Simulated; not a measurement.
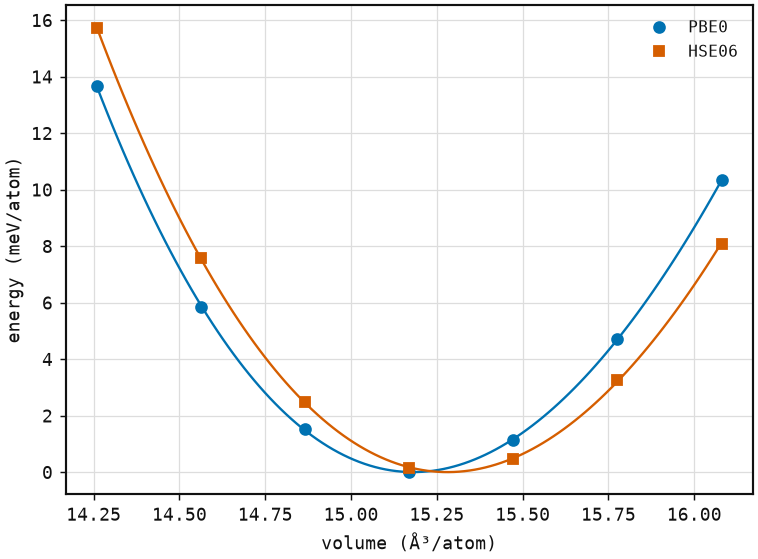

The picture above shows the energy against volume, with one curve for each functional, for Zn (space group Fm-3m).

Calculation: plane-wave DFT, no spin polarisation; energies at scaled volumes of the given cell, shape and fractions fixed, counted from the fit's minimum, third-order Birch-Murnaghan fit. All runs: no spin polarisation.

- k mesh: 8×8×8
- occupations: Fermi–Dirac
- smearing width: 0.05 eV
- potentials: built-in PAW
- wave cutoff: 420 eV
- density cutoff: 1680 eV

Question: Order the curves by fitted equilibrium volume, smallest first.

Answer: PBE0 15.181, HSE06 15.281 Å³/atom.

Question: Order the curves by fitted bulk modulus, smallest first.

Answer: HSE06 67.0, PBE0 69.4 GPa.

Keep in mind: coarse k mesh.

The computed values:

PBE0:
| volume (Å³/atom) | energy (meV/atom) |
| --- | --- |
| 14.26 | 13.67 |
| 14.56 | 5.85 |
| 14.87 | 1.52 |
| 15.17 | 0.02 |
| 15.47 | 1.14 |
| 15.78 | 4.70 |
| 16.08 | 10.33 |

HSE06:
| volume (Å³/atom) | energy (meV/atom) |
| --- | --- |
| 14.26 | 15.73 |
| 14.56 | 7.58 |
| 14.87 | 2.48 |
| 15.17 | 0.13 |
| 15.47 | 0.47 |
| 15.78 | 3.26 |
| 16.08 | 8.08 |

Timing: 16 timed runs behind this took 17 s to 4.2 min of wall time each (median 29 s), on 2 threads of AMD EPYC 7R13 (Zen 3), plus one NVIDIA H100 GPU for 14 of the runs. The hosts were shared, so the times are rough. The program was a development build.
